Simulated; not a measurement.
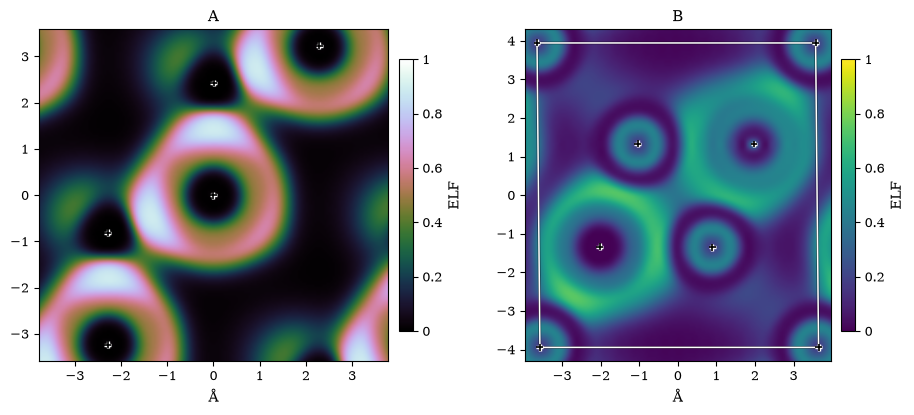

The electron localisation function of 2 systems, each on a plane through atoms (crosses mark nuclei in the plane).

The calculation used DFT, PBEsol, plane waves, PAW.

System 1: Mg3BiSb, the (010) plane of the conventional cell. Space group Pc; a structure from a database of computed crystals, not necessarily the ambient phase; started from the database structure prototype, which need not be the ambient phase; changed on purpose from its base cell (shaken).

```xyz
10
Lattice="-0.0300 -0.0168 7.2198 2.3405 -4.0536 0.0006 6.8318 3.9449 -0.0380" Properties=species:S:1:pos:R:3 pbc="T T T"
Mg    1.7601   -3.0293    0.0403
Mg    1.7281   -0.3392    2.6195
Mg    3.9849   -1.7332    4.5175
Sb    4.0054   -1.7287    1.6000
Bi    1.7101   -0.3441    5.6314
Mg    4.0133    0.9572    0.0212
Mg    6.3263   -0.4147    2.6003
Mg    6.2476    2.2365    4.4981
Sb    6.2618    2.2525    1.5806
Bi    6.3135   -0.4283    5.6124
```

System 2: BeTe, the (111) plane of the calculation cell. Space group F-43m; a structure from a database of computed crystals, not necessarily the ambient phase; started from the database structure prototype, which need not be the ambient phase; changed on purpose from its base cell (shaken).

```cif
data_structure
_symmetry_space_group_name_H-M 'P 1'
_symmetry_Int_Tables_number 1
_cell_length_a 7.9253
_cell_length_b 7.9252
_cell_length_c 3.9654
_cell_angle_alpha 59.976
_cell_angle_beta 59.976
_cell_angle_gamma 60.001
_cell_volume 176.05
loop_
_atom_site_label
_atom_site_type_symbol
_atom_site_fract_x
_atom_site_fract_y
_atom_site_fract_z
_atom_site_occupancy
Be1 Be 0.00261 0.99667 0.99734 1
Te1 Te 0.37766 0.37171 0.74733 1
Be2 Be 0.00260 0.49665 0.99739 1
Te2 Te 0.37768 0.87172 0.74726 1
Be3 Be 0.50264 0.99664 0.99739 1
Te3 Te 0.87765 0.37173 0.74726 1
Be4 Be 0.50258 0.49666 0.99747 1
Te4 Te 0.87770 0.87171 0.74722 1
```

> Which map belongs to which system?

Panel A is system 2, BeTe: the plane holds Te and Be. Be–Te (2.43 Å): the ELF peaks at about 0.90 between the atoms (localised, covalent bonding). Panel B is system 1, Mg3BiSb: the plane holds Mg, Sb and Bi. Mg–Sb (2.85 Å): the ELF peaks at about 0.75 in the valence shell of Sb, 1.5 Å from its nucleus, and is about 0.75 at the midpoint.

Of two timed runs behind this (PBEsol relaxation; inputs of 8 to 10 atoms), the shorter took 2.9 min of wall time and the longer 3.4 min, on 2 threads of Arm Neoverse V1 or Arm Neoverse V2. Launch command: `dft run input.yaml --threads 2 --pin off --max-ram 2211MiB --backend cpu --events-out ev --progress --plain --runs-dir out`. The hosts were shared, and the program was a development build.
